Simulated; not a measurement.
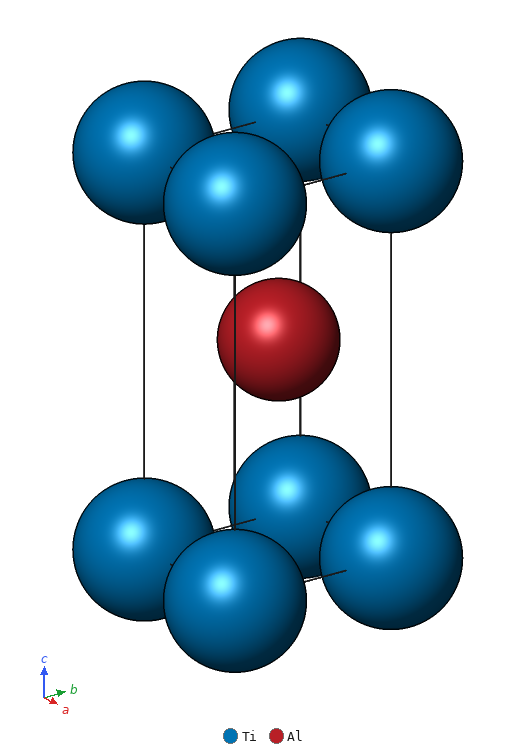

View slightly off an axis, drawn as a spheres-only model. The edges of the unit cell are marked.

TiAl, a = 2.88 Å, b = 2.87 Å, c = 4.68 Å, α = 90.00°, β = 90.00°, γ = 120.12°.

Method used: unnamed code, DFT PBEsol, scalar-relativistic, plane waves, PAW. It ran with a 420 eV plane-wave basis, Brillouin-zone sampling on an 18×18×10 mesh, Gaussian smearing of 0.15 eV, no spin polarisation.

Predict the gap.

Answer. No gap: in this calculation bands cross the Fermi level.

What pressure does the calculation give for this cell?

Answer. The computed pressure is -3.3 GPa (stretched: it would shrink). The stress isn't hydrostatic: its largest component is 4.1 GPa in size.

The cell started as a structure listed in the Materials Project. The cell was then strained or its atoms displaced on purpose. The program was used for an electronic-structure calculation on it.

Cost: the PBEsol single point behind this (2 atoms in its input) needed 18 s of wall time on one thread of AMD EPYC 7R43 (Zen 3), with a peak memory of 0.6 GiB. The host was shared with other jobs. The program was a development build.
